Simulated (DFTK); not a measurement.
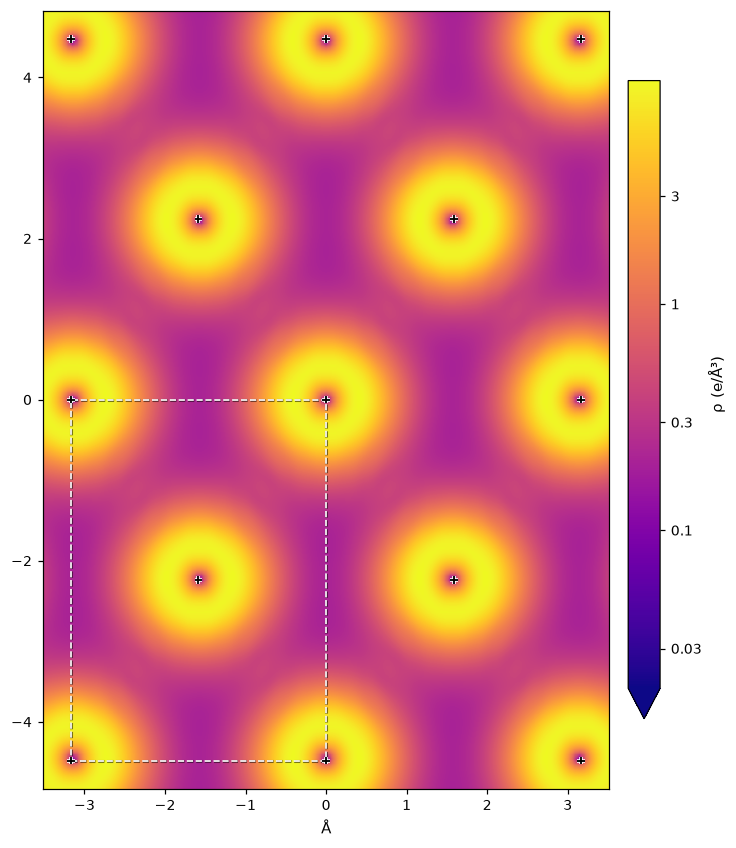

The valence pseudo-density on a plane through atoms (crosses mark nuclei in the plane).

The calculation used DFTK 0.8.2, Kohn-Sham DFT of a periodic cell, PBE, dojo.nc.sr.PBE.v0_4_1.standard.upf.

Candidates:
A. BaTiO₃, a = 4.00 Å, b = 4.00 Å, c = 4.02 Å, α = 90.00°, β = 90.00°, γ = 90.00°. Space group P4mm; not relaxed (largest force 0.3 eV/Å); computed pressure about 3 GPa in this cell.
B. Pt, a = 3.17 Å, b = 3.17 Å, c = 3.17 Å, α = 90.00°, β = 90.00°, γ = 90.00°. Space group Im-3m; a cell that goes back to a database of computed crystals (as listed there, or changed since), not necessarily the ambient phase.
C. InTe, a = 6.16 Å, b = 6.16 Å, c = 6.16 Å, α = 90.00°, β = 90.00°, γ = 90.00°. Space group Fm-3m; computed pressure about 3 GPa in this cell.

### Which system is this?

Candidate B: Pt on the (101) plane of the conventional cell, which holds Pt. Pt–Pt (2.74 Å): the density is about 0.43 e/Å³ at the midpoint.

Time and hardware: 3 timed runs behind this (PBE single point) took 97 s to 13 min of wall time each, on one thread of various AMD EPYC and Intel Xeon processors. Launch command: `julia --threads=1 run.jl`. The hosts were shared with other jobs.
